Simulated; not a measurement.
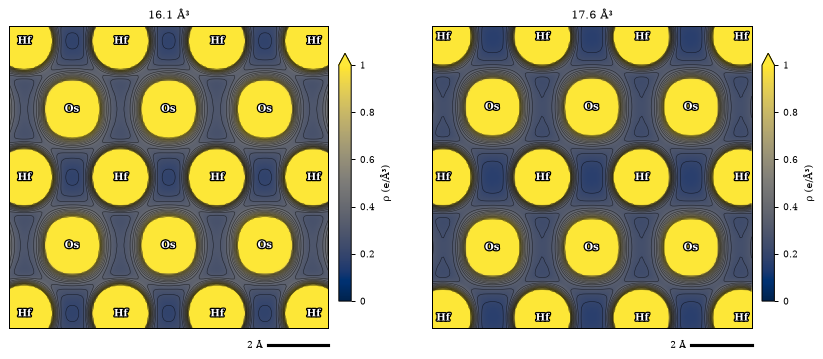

HfOs. The valence electron density of cells scaled evenly to different volumes (given per atom above each panel), on the (011) plane of each (indices in the axes of the cell below), at one length scale and on one colour scale.

Computed without spin polarisation.

Theory: DFT r2SCAN, scalar-relativistic, plane waves, PAW.

Core electrons are frozen (PAW), and the valence fields are smoothed inside the atomic spheres.

The largest cell:

```
Hf Os
1.0
     3.27653    0.00000    0.00000
     0.00000    3.27653    0.00000
     0.00000    0.00000    3.27653
Hf Os
1 1
Direct
  0.00000 0.00000 0.00000
  0.50000 0.50000 0.50000
```

| volume (Å³/atom) | Hf–Os contact in the plane (Å) | ρ at its midpoint (e/Å³) | pressure (GPa) | 
| --- | --- | --- | --- |
| 16.05 | 2.752 | 0.378 | 16.5 | 
| 17.08 | 2.810 | ? | ? | 
| 17.59 | 2.838 | 0.333 | −6.6 | 

What values belong in the row with question marks?

Answer. Over the known rows ln ρ falls by 1.47 per Å of Hf–Os distance (the line through the two), which gives 0.347 e/Å³ at 2.810 Å; the calculation gives 0.347 e/Å³. For the pressure, a straight line in volume between the neighbouring rows gives 1.1 GPa; the calculation gives 0.0, lower because pressure rises ever faster on compression.

Wall time of the runs with 2 atoms in the input: r2SCAN single point (2 runs), 26 to 28 s each; r2SCAN cell relaxation, 94 s. They ran on one thread of Arm Neoverse N1. Launch command: `dft run input.yaml --threads 1 --pin off --max-ram 2560MiB --backend cpu --events-out ev --progress --plain --runs-dir out`. This isn't a like-for-like benchmark. The hosts were shared, and the program was a development build.
